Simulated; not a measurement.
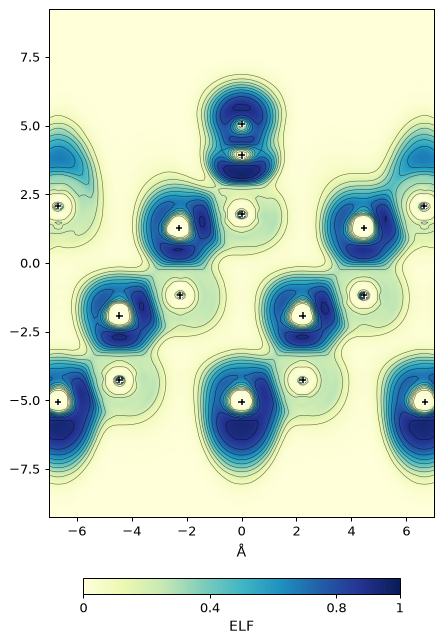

The ELF on a plane through atoms (crosses mark nuclei in the plane).

These are results of DFT PBE+D3(BJ), scalar-relativistic, plane waves, PAW, not measurements.

Candidates:
A. Ga12P12CO (slab), a = 7.70 Å, b = 7.70 Å, c = 27.22 Å, α = 90.00°, β = 90.00°, γ = 120.00°. Relaxed with some atoms or directions held in place (force components of up to 0.8 eV/Å remain).
B. P, a = 6.79 Å, b = 6.79 Å, c = 7.13 Å, α = 68.56°, β = 68.56°, γ = 75.73°. Space group Cmce.

Q: Which system is this?

A: Candidate A: Ga12P12CO on the (110) plane of the calculation cell, a cut from vacuum to vacuum, which holds P, Ga, C and O. C–O (1.14 Å): the ELF peaks at about 0.85 between the atoms. Ga–C (2.13 Å): the ELF peaks at about 0.95 in the valence shell of C, 0.7 Å from its nucleus, and is about 0.40 at the midpoint.

Of two timed runs behind this (inputs of 16 to 26 atoms), the shorter took 7.5 s of wall time and the longer 4 min, on 4 threads of Arm Neoverse V2 or Intel Xeon Platinum 8259CL (Skylake/Cascade Lake). The hosts were shared, and the program was a development build.
